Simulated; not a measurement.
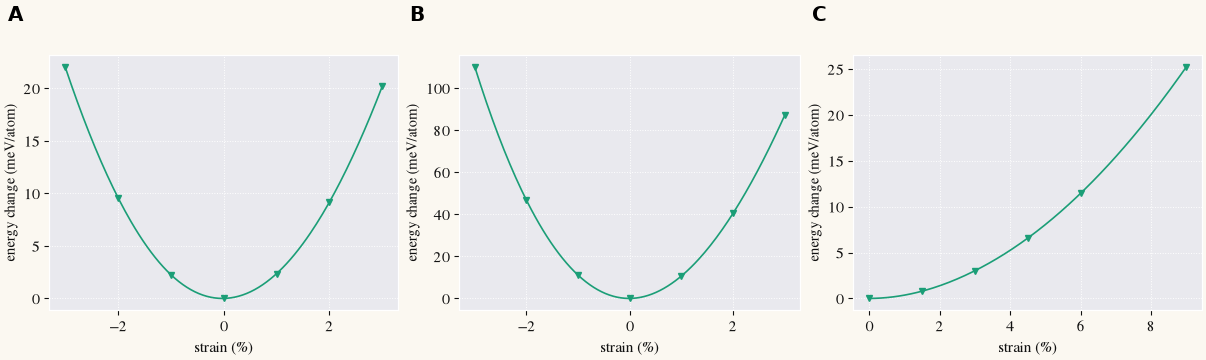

Each panel shows the energy change against strain for one of these solids: Ag, Im-3m (No. 229), 17.5 Å³/atom, strain kind shear ca; Rh, P6_3/mmc (No. 194), 13.7 Å³/atom, strain kind isotropic; Ti, P6_3/mmc (No. 194), 17.3 Å³/atom, strain kind biaxial ab.

Computed with an electronic-structure code: energy, stress and cell of a relaxed crystal along a series of strains, atoms and what the cell freedom names relaxed within the symmetry; stress is positive in compression; plane waves with PAW datasets, Γ-centred k mesh; energies extrapolated to zero smearing. Level: r2SCAN, no spin polarisation.

Match the panels to the solids.

A is Ti (energy change from 0.00 meV/atom to 22.03 meV/atom); B is Rh (energy change from 0 meV/atom to 110 meV/atom); C is Ag (energy change from 0.00 meV/atom to 25.22 meV/atom).

For Ag, limits of the calculation: given cell holds a small stress on this mesh.

Wall times: r2SCAN single point (14 runs, 2 to 4 atoms), 7 s to 3.2 min each; r2SCAN cell relaxation (6 runs, 2 atoms), 2.8 to 3.4 min each. They ran on one thread of various Intel Xeon processors. This isn't a like-for-like benchmark. The hosts were shared with other jobs. The program was a development build.
